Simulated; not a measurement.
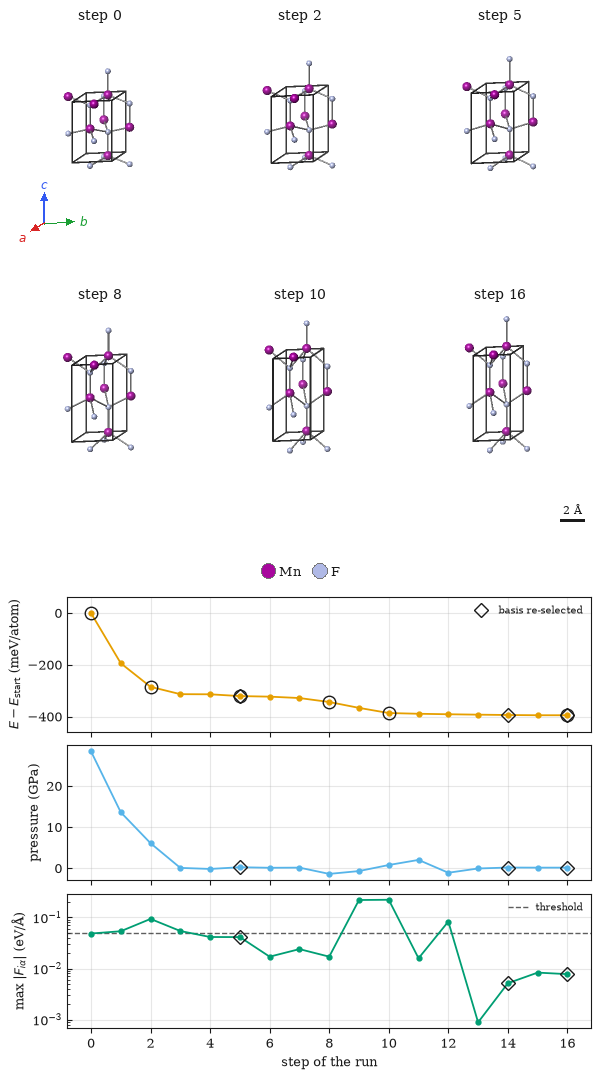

Frames of a relaxation of a crystal of MnF (a generated structure, set up in P6_3mc) (coarse preliminary run), marked on the history of the run. Style: ball-and-stick. Shown: the cell of the calculation, slightly off an axis.

Case: O → F on all its sites, cell and atoms relaxed.

Theory: DFT r2SCAN+U, scalar-relativistic, plane waves, PAW.

Input
```yaml
crystal:
  lattice:
    - [3.3654074233, 0.0, 0.0]
    - [-1.6827037116, 2.9145283226, 0.0]
    - [0.0, 0.0, 5.2347430213]
  atoms:
    - { symbol: Mn, position: [0.3333333333, 0.6666666667, -0.0018230057], spin: 4.42 }
    - { symbol: Mn, position: [0.6666666667, 0.3333333333, 0.4981769943], spin: 4.42 }
    - { symbol: F, position: [0.3333333333, 0.6666666667, 0.3882530057] }
    - { symbol: F, position: [0.6666666667, 0.3333333333, 0.8882530057] }
basis:
  ecutwfc: 500
kpoints:
  mp_grid: { grid: [6, 6, 4] }
hamiltonian:
  xc: r2scan
  hubbard: { sites: [{ species: Mn, l: d, u_eff: 3.9 }] }
scf:
  occupations: { method: gaussian, width: 0.1 }
output:
  forces: true
  stress: true
  eigenvalues: true
  populations: true
magnetization:
  spin_polarized: true
relax:
  adjacent_minimum: "off"
  f_tol: 0.05
  max_steps: 60
  cell: { stress_tol: 0.5 }
```

Run as
```bash
dft run input.yaml --threads 1 --pin off --max-ram 2560MiB --backend cpu --events-out ev --progress --plain --runs-dir out
```

> What happens along the run?

After 13 accepted moves (16 points after the start) the energy has fallen by 394 meV per atom. Largest force component: 0.048 eV/Å at the start, 0.0078 eV/Å at the end. The pressure goes from 28.46 to 0.16 GPa. At 3 points the geometry stayed and the basis and grid were re-selected for the new cell (energy shift of 6.9 meV per atom at most each time). The largest moves relative to the cell, 0.26 Å, are those of Mn1, Mn2, F3 and F4. F3 goes along −c. By element the largest moves are F 0.26 Å, Mn 0.26 Å. The volume changes by +24.2 %, with a = b 3.365 → 3.166 Å (−5.9 %), c 5.235 → 7.349 Å (+40.4 %). Among the contacts that change: Mn1–F3 2.042 → 2.337 Å, Mn1–F4 2.026 → 2.265 Å. Among the angles between lasting bonds that change: Mn1–F4–Mn1 112.3° → 88.7°, F4–Mn1–F4 112.3° → 88.7°, F3–Mn1–F4 106.5° → 126.2°. The space group stays P6_3mc (No. 186). Energy changes below include the shifts from bases selected anew. From step 0 to 2: Mn and F atoms move most (0.03 Å), volume +23.4 %, energy −285 meV per atom. From step 2 to 5: Mn and F atoms move most (0.04 Å), volume +9.2 %, energy −35.8 meV per atom. From step 5 to 8: Mn and F atoms move most (0.13 Å), volume −0.8 %, energy −22.9 meV per atom. From step 8 to 10: Mn and F atoms move most (0.09 Å), volume −8.8 %, energy −42.6 meV per atom. From step 10 to 16: Mn and F atoms move most (0.05 Å), volume +1.9 %, energy −8.5 meV per atom.

A run of the r2SCAN+U cell relaxation behind this (4 atoms in its input) took 1.8 min (wall time) on one thread of AMD EPYC 9R45 (Zen 5), with a peak memory of 0.61 GiB. The host was shared with other jobs. The program was a development build.
